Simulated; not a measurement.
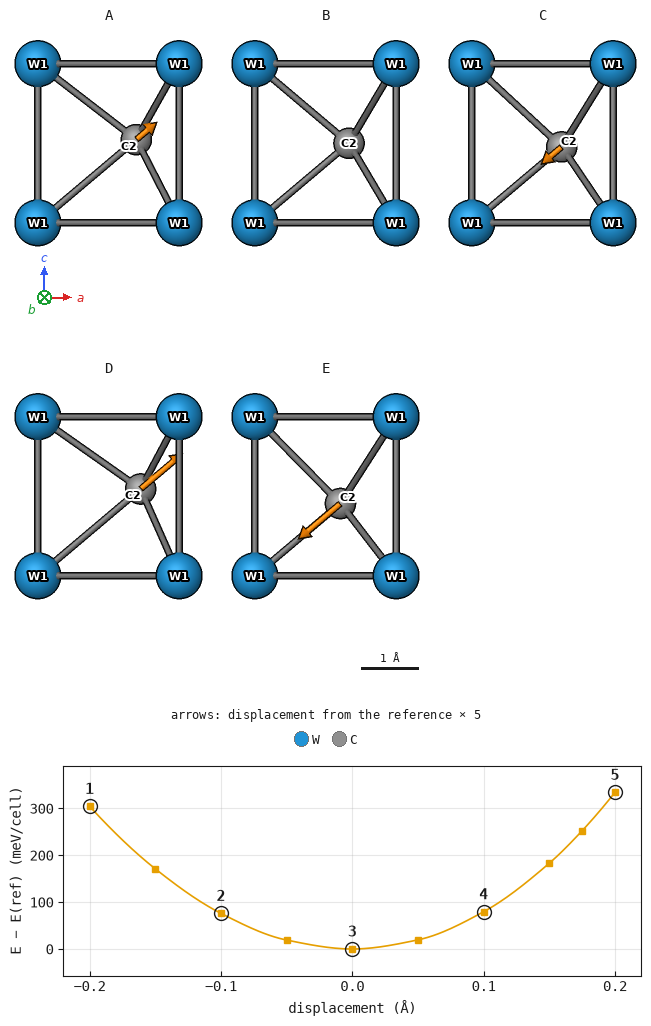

Solid WC (P-6m2): the whole C sublattice is shifted rigidly, towards the nearest copy of atom 1 (W) at 2.192 Å, all else fixed. The frames are shuffled; the numbered points of the plot belong to them. The picture is a ball-and-stick view of the cell of the calculation, seen along the b axis. Orange arrows: displacements from the reference.

Theory: DFT PBE, scalar-relativistic, plane waves, PAW. Set-up: plane-wave cutoff 420 eV; k-point mesh 18 × 18 × 16; occupations gaussian; smearing width 0.15 eV; no spin polarisation. Energies (free energies at the smearing named) are counted from the cell as listed in its source, which wasn't relaxed.

Question: Which frame belongs to which numbered point?

Answer: Point 1 is frame D (the displacement −0.20 Å, 304 meV/cell); 2 is frame A (the displacement −0.10 Å, 76 meV/cell); 3 is frame B (the displacement 0.00 Å, 0 meV/cell); 4 is frame C (the displacement 0.10 Å, 80 meV/cell); 5 is frame E (the displacement 0.20 Å, 334 meV/cell). The lowest computed point lies at the displacement 0.00 Å (0 meV/cell). At the ends of the scan the energy is 304 meV/cell (−0.20 Å) and 334 meV/cell (0.20 Å). A fit over the points gives a curvature at zero of about 16 eV/Å² per cell. The well is nearly symmetric. At the highest point the shortest interatomic distance is 1.99 Å, against 2.19 Å in the reference. The distortion takes the space group from P-6m2 to Cm.

Time and hardware: 10 of the runs behind this (PBE single point; inputs of 2 atoms) needed 7.7 to 48 s of wall time each (median 33 s), on one thread of Arm Neoverse V1. Launch command: `dft run input.yaml --threads 1 --pin off --max-ram 2560MiB --backend cpu --events-out ev --progress --plain --runs-dir out`. The hosts were shared, so the times are rough. The program was a development build.
